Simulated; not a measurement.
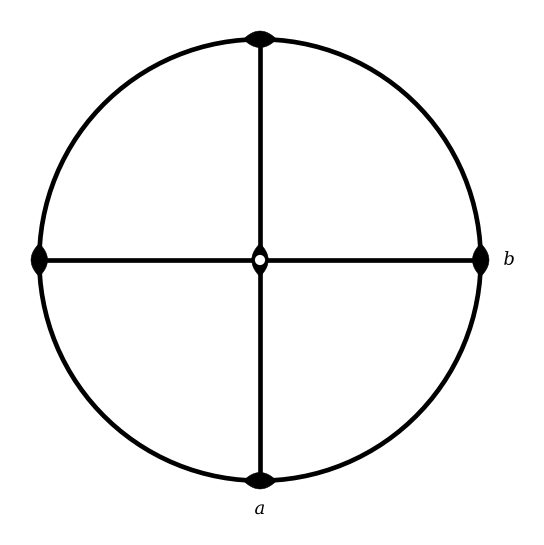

Stereographic projection: heavy lines are mirror planes (a heavy rim: a mirror in the plane of the page); lens, triangle, square and hexagon are 2-, 3-, 4- and 6-fold axes, a lens in an open square is −4, a triangle in an open hexagon −6; thin dashed diameters join the ends of axes that lie in the page; a small open circle marks inversion. The c axis points at the viewer. Computed from the symmetry operations of a computed or model structure of composition SrI2.

> Which point group is this?

mmm (D2h), order 8, orthorhombic system: three twofold axes, three mirror planes, an inversion centre.

> Can such a crystal be piezoelectric, pyroelectric or chiral?

It is centrosymmetric, so neither piezoelectric nor pyroelectric; it is not chiral.

The PBE+D3(BJ) cell relaxation behind this (12 atoms in its input) took 4 min (wall time) on one thread of Arm Neoverse V1, with a peak memory of 1.2 GiB. The host was shared, so the time is rough. The program was a development build.
